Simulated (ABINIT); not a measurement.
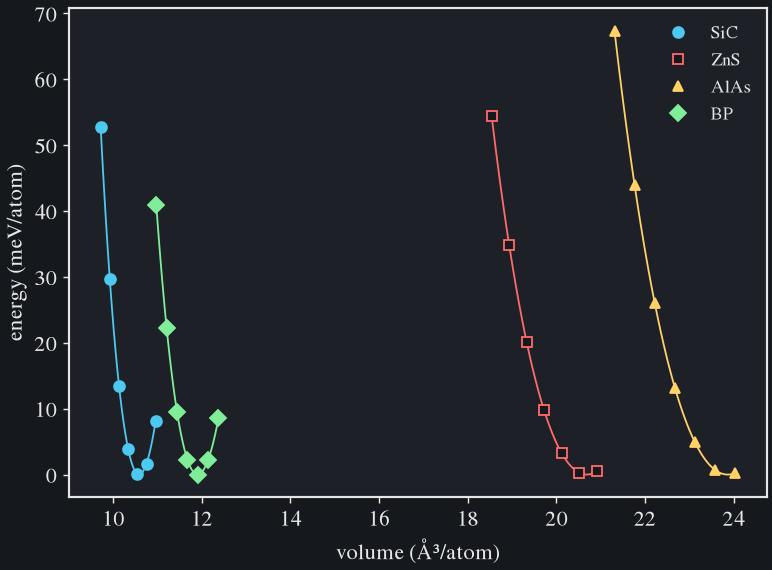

Computed with ABINIT 10.8.3: plane-wave DFT, no spin polarisation; energies at scaled volumes of the given cell, shape and fractions fixed, counted from the fit's minimum, third-order Birch-Murnaghan fit. Level: revPBE.

occupations Fermi–Dirac; smearing width 0.05 eV; potentials JTH PAW PBE v2.0; wave cutoff 544.2 eV.

**Figure.** Energy against volume, with one curve for each compound, for AlAs, BP, SiC and ZnS (all in space group F-43m (No. 216)).

Settings that differ: SiC: k mesh 10×10×10; ZnS: k mesh 9×9×9; AlAs: k mesh 8×8×8; BP: k mesh 10×10×10.

The fitted equilibrium volumes, smallest first, are SiC 10.592, BP 11.913, ZnS 20.687, AlAs 23.869 Å³/atom. The fitted bulk moduli, smallest first, are ZnS 64.3, AlAs 64.8, BP 157.5, SiC 208.5 GPa.

Note: pressures at fixed basis lie under the slope of the energies; the cutoff is too low for a sound stress, which is left out (ZnS).

Cost: 4 timed runs behind this (revPBE equation of state; inputs of 2 atoms) took 44 s to 2.8 min of wall time each, on one thread of Arm Neoverse V1 or Intel Xeon 6975P-C (Granite Rapids). Launch command: `abinit run.abi > log 2>&1`. The hosts were shared with other jobs.
